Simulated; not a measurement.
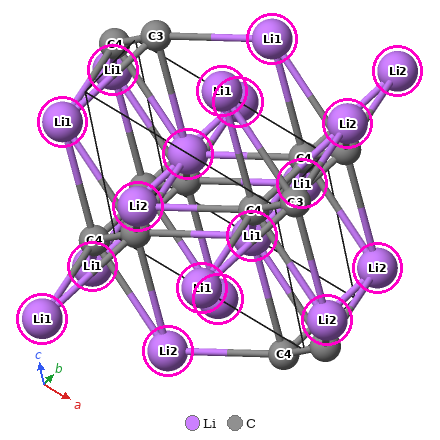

The system is LiC (Immm, No. 71; 4 atoms in the cell); the picture shows the reference structure. The energy is mapped over a free internal coordinate and the cell. First axis: shift of Li1 along [0 0 1] of the conventional cell, Cartesian (0 0 1), its symmetry partners moved as symmetry demands (measured in the relaxed cell). Second axis: volume per atom at fixed shape. Nothing is relaxed (all other coordinates fixed). Grid: 9 × 9 points. Points are written as (first, second). Energies are in meV/atom, from the lowest grid point. Level of theory: DFT PBE, scalar-relativistic, plane waves, PAW. Settings: cutoff 520 eV, k-mesh 8×8×8, gaussian smearing 0.05 eV, no spin polarisation.

Its coordinates:

```xyz
4
Lattice="-1.8154 2.4152 2.6859 1.8154 -2.4152 2.6859 1.8154 2.4152 -2.6859" Properties=species:S:1:pos:R:3 pbc="T T T"
Li    0.0000    2.4152    1.2788
Li    1.8154    0.0000    1.4071
C     0.0000    0.6289    0.0000
C     0.0000    4.2015    0.0000
```

Range: shift of Li1 along [0 0 1] of the conventional cell, Cartesian (0 0 1), its symmetry partners moved as symmetry demands (measured in the relaxed cell) from −0.150 to 0.150 Å; volume per atom at fixed shape from 10.835 to 12.719 Å³.

### What will the energy surface look like?

The lowest grid point is at (0.000 Å, 11.777 Å³). No other kind of well shows on this grid. The highest grid point, (−0.150 Å, 10.835 Å³), lies 58.5 meV/atom above the lowest. Round the minimum the two coordinates are nearly uncoupled. The gap on the k-mesh is 3.3 eV at the lowest point and runs from 3.1 to 3.5 eV over the map.

| second ↓, first → | −0.150 | −0.113 | −0.075 | −0.037 | 0.000 | 0.037 | 0.075 | 0.113 | 0.150 |
| --- | --- | --- | --- | --- | --- | --- | --- | --- | --- |
| 12.719 | 43.6 | 31.4 | 23.1 | 18.3 | 17.0 | 18.8 | 23.7 | 31.7 | 42.7 |
| 12.483 | 37.5 | 24.9 | 16.2 | 11.3 | 9.9 | 11.7 | 16.7 | 24.9 | 36.3 |
| 12.248 | 33.3 | 20.2 | 11.3 | 6.1 | 4.5 | 6.4 | 11.5 | 19.9 | 31.6 |
| 12.012 | 31.1 | 17.6 | 8.3 | 2.9 | 1.2 | 3.0 | 8.3 | 16.9 | 28.8 |
| 11.777 | 31.2 | 17.1 | 7.5 | 1.8 | 0.0 | 1.8 | 7.1 | 15.9 | 28.2 |
| 11.541 | 33.7 | 19.1 | 9.0 | 3.1 | 1.2 | 2.9 | 8.4 | 17.4 | 30.0 |
| 11.306 | 38.9 | 23.8 | 13.3 | 7.1 | 4.9 | 6.6 | 12.2 | 21.4 | 34.3 |
| 11.070 | 47.1 | 31.4 | 20.4 | 13.8 | 11.5 | 13.2 | 18.8 | 28.2 | 41.5 |
| 10.835 | 58.5 | 42.1 | 30.6 | 23.7 | 21.2 | 22.8 | 28.5 | 38.1 | 51.7 |

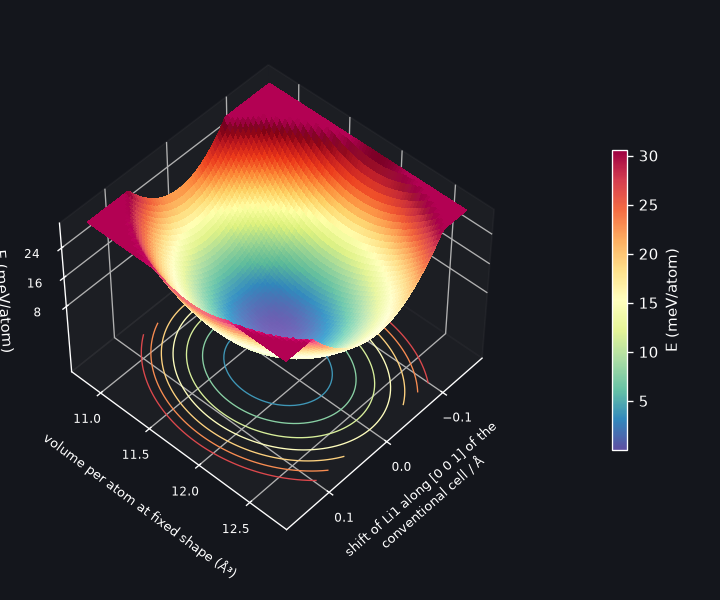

In the figure: a relief with its contours projected below, the highest walls cut off. Between grid points the surface is interpolated.

Each point was launched as `dft run input.yaml --threads 1 --pin off --max-ram 2048MiB --backend cpu --events-out ev --progress --plain --runs-dir out`. Time for the 81 points that were run: 5.4 min on 1 thread of Arm Neoverse V1, with other jobs on the host.
